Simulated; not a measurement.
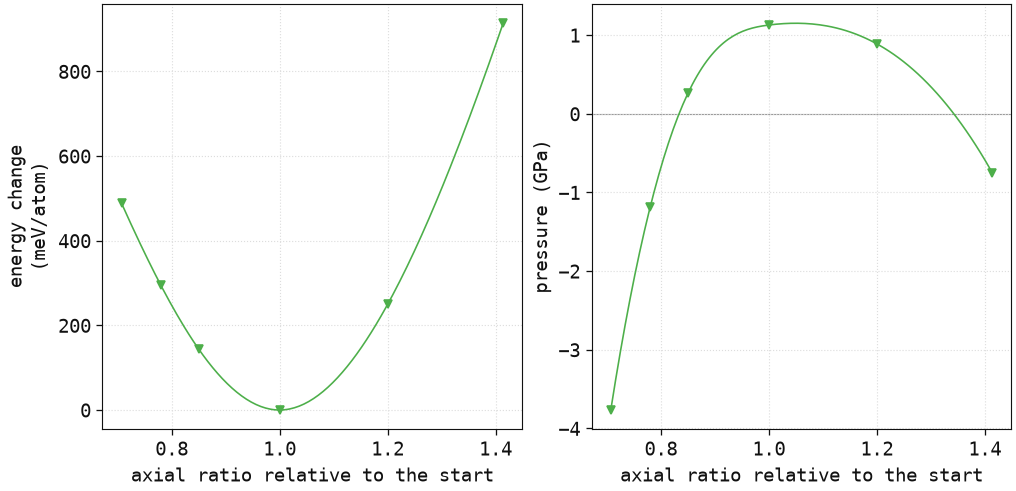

Plotted: energy change and pressure against relative axial ratio for BP, space group F-43m (No. 216).

The given structure:
```yaml
crystal:
  lattice:
    - [0.00000, 2.26900, 2.26900]
    - [2.26900, 0.00000, 2.26900]
    - [2.26900, 2.26900, 0.00000]
  atoms:
    - { symbol: B, position: [0.00000, 0.00000, 0.00000] }
    - { symbol: P, position: [0.75000, 0.75000, 0.75000] }
```

Calculation: deformation of a crystal at fixed volume, lengths along the axis scaled against those across it, fractional coordinates fixed, by plane-wave density functional theory with PAW datasets, free energies less that of the undisturbed cell, pressure positive in compression; scalar-relativistic. Level: PBE, no spin polarisation.

wave cutoff 420 eV; k mesh 12×12×12; occupations Gaussian; smearing width 0.05 eV; k shift (0, 0, 0) (mesh steps); start as given; path tetragonal; axis direction (0, 0, 1) (Cartesian unit vector).

Where does the curve of the energy change have its lowest point?

Answer. The lowest computed point is at relative axial ratio 1.000 (0 meV/atom), and no other minimum shows.

How does the pressure vary with relative axial ratio?

Answer. It goes from −3.766 GPa at relative axial ratio 0.707 to −0.751 GPa at 1.414, not monotonically, with a high of 1.129 GPa at 1.000, and changes sign near 0.84 and 1.32.

Limits of the calculation: gap closes along the scan on a mesh chosen for the insulator; reference crystal is not relaxed.

Timing: 6 of the runs behind this (PBE single point; inputs of 2 atoms) needed 2.6 to 5.9 s of wall time each (median 4.1 s), on one thread of Arm Neoverse V1. Launch command: `dft run input.yaml --threads 1 --pin off --max-ram 2560MiB --backend cpu --events-out ev --progress --plain --runs-dir out`. The hosts were shared with other jobs. The program was a development build.
